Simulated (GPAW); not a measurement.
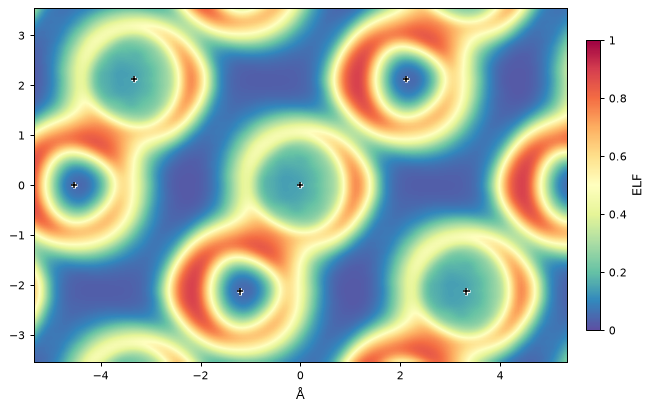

The electron localisation function on a plane through atoms (crosses mark nuclei in the plane).

Theory: Kohn-Sham DFT of a periodic cell, PBE, GPAW PAW data sets (gpaw-data 1.2.1) (GPAW 26.7.0).

Candidates:
A. Cs, a = 7.90 Å, b = 7.90 Å, c = 7.90 Å, α = 90.00°, β = 90.00°, γ = 90.00°. Space group Fm-3m; a cell that goes back to a database of computed crystals (as listed there, or changed since), not necessarily the ambient phase.
B. AsP, a = 3.69 Å, b = 3.69 Å, c = 9.98 Å, α = 90.00°, β = 90.00°, γ = 120.00°. Space group R3m; a cell that goes back to a database of computed crystals (as listed there, or changed since), not necessarily the ambient phase.
C. CaS, a = 5.69 Å, b = 5.69 Å, c = 5.69 Å, α = 90.00°, β = 90.00°, γ = 90.00°. Space group Fm-3m.

Q: Which system is this?

A: Candidate B: AsP on the (110) plane of the conventional cell, which holds As and P. As–P (2.45 Å): the ELF peaks at about 0.85 between the atoms (a shared electron pair).

Time and hardware: 3 timed runs behind this (PBE single point) took 12 to 34 s of wall time each, on one thread of Arm Neoverse V1. The hosts were shared with other jobs, which can slow a run.
